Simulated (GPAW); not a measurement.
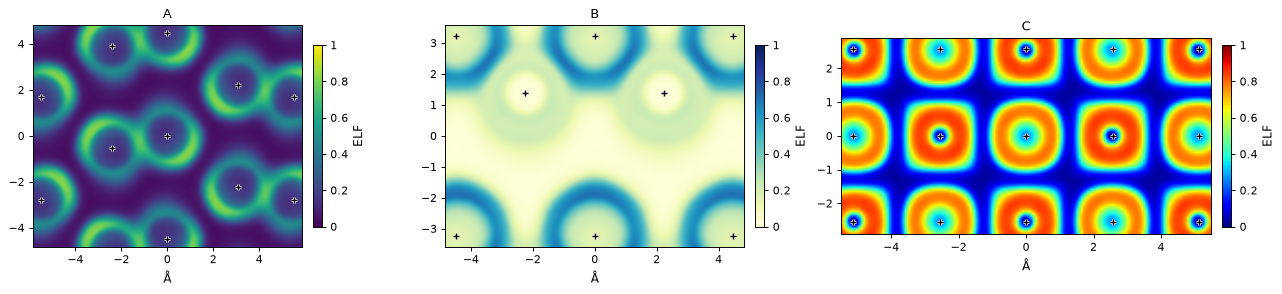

The electron localisation function of 3 systems, each on a plane through atoms (crosses mark nuclei in the plane).

Computed with Kohn-Sham DFT of a periodic cell, PBEsol, PAW data sets made by gpaw-setup for the functional (GPAW 26.7.0).

System 1: As, the (100) plane of the conventional cell. Space group Cmce.

```xyz
8
Lattice="3.6500 0.0000 0.0000 0.0000 11.0000 0.0000 0.0000 0.0000 4.4700" Properties=species:S:1:pos:R:3 pbc="T T T"
As    0.0000    6.7100    2.5032
As    1.8250    1.2100    2.5032
As    0.0000    1.2100    4.2018
As    1.8250    6.7100    4.2018
As    0.0000    4.2900    1.9668
As    1.8250    9.7900    1.9668
As    0.0000    9.7900    0.2682
As    1.8250    4.2900    0.2682
```

System 2: SrO, the (010) plane of the conventional cell. Space group Fm-3m.

```
Sr O
1.0
     5.13260    0.00000    0.00000
     0.00000    5.13260    0.00000
     0.00000    0.00000    5.13260
Sr O
4 4
Direct
  0.50000 0.00000 0.00000
  0.00000 0.50000 0.00000
  0.00000 0.00000 0.50000
  0.50000 0.50000 0.50000
  0.00000 0.00000 0.00000
  0.50000 0.50000 0.00000
  0.50000 0.00000 0.50000
  0.00000 0.50000 0.50000
```

System 3: In$_{2}$Te$_{3}$, the (010) plane of the conventional cell. Space group Imm2; a cell that goes back to a database of computed crystals (as listed there, or changed since), not necessarily the ambient phase; computed pressure about −2 GPa in this cell.

```xyz
10
Lattice="4.4742 0.0000 0.0000 0.0000 13.4136 0.0000 0.0000 0.0000 6.4487" Properties=species:S:1:pos:R:3 pbc="T T T"
Te    0.0000    4.6619    0.1511
Te    2.2371   11.3687    3.3755
Te    0.0000    0.0000    6.2758
Te    2.2371    6.7068    3.0514
Te    0.0000    8.7517    0.1511
Te    2.2371    2.0449    3.3755
In    0.0000   11.2498    1.5480
In    2.2371    4.5430    4.7724
In    0.0000    2.1637    1.5480
In    2.2371    8.8705    4.7724
```

### Match each panel to its system.

Panel A is system 1, As: the plane holds As. As–As (2.48 Å): the ELF peaks at about 0.75 between the atoms, as expected for localised, covalent bonding. Panel B is system 3, In$_{2}$Te$_{3}$: the plane holds Te and In. In–Te (2.89 Å): the ELF peaks at about 0.70 in the valence shell of Te, 1.3 Å from its nucleus, and is about 0.60 at the midpoint. Panel C is system 2, SrO: the plane holds Sr and O. Sr–O (2.57 Å): the ELF is about 0.10 at the midpoint: a largely ionic contact.

Cost: 3 timed runs behind this (PBEsol single point; inputs of 2 to 5 atoms) took 17 s to 5.9 min of wall time each, on 1 to 4 threads or MPI ranks of various Arm Neoverse and Intel Xeon processors. The hosts were shared with other jobs, which can slow a run.
